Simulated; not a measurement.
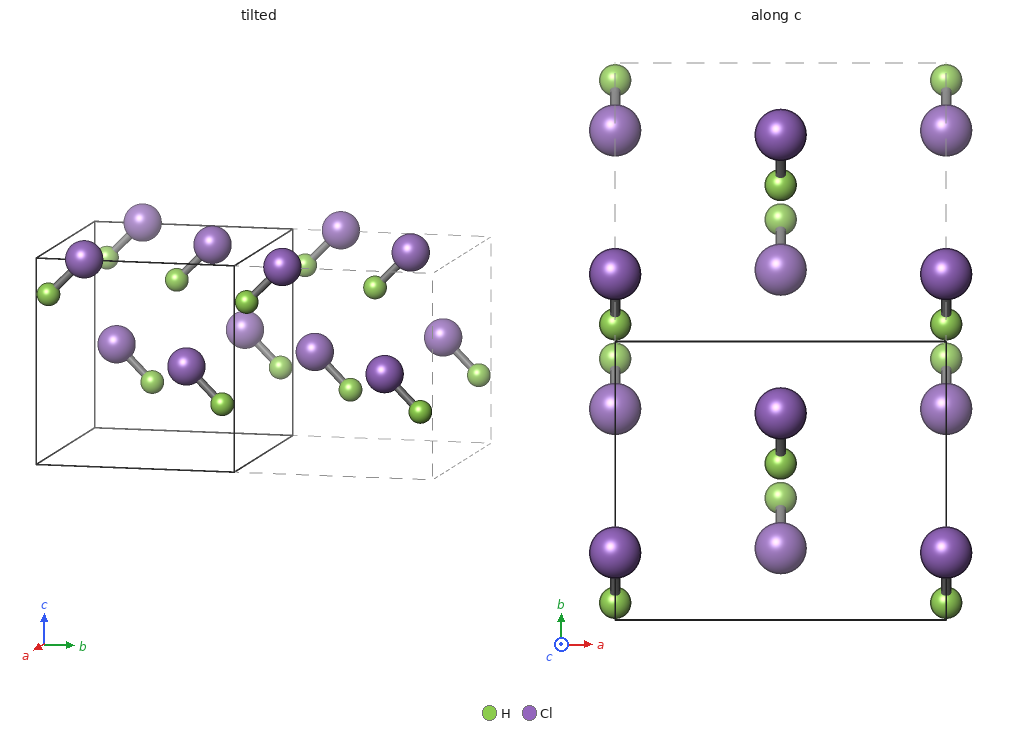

Drawn in the ball-and-stick manner and seen slightly off an axis and along the c axis. A block of 1×2×1 cells is shown, with one conventional unit cell in solid outline. Finite groups of bonded atoms are drawn whole.

- The solid is HCl.
- Space group Cmc2_1 (No. 36), lattice base-centred orthorhombic.
- In the cell are 4 H, 4 Cl, which makes 4 formula units.
- Each H atom is coordinated by one Cl. The coordination shell of Cl holds one H.
- The bonds build separate HCl groups.

Provenance: a structure listed in the Materials Project. Earlier steps of the study may have refined or changed the cell and positions. It was set up as input for a calculation with the program.

The PBE single point behind this (4 atoms in its input) lasted 0.03 s of wall time on one thread (processor not recorded). The program was a development build.
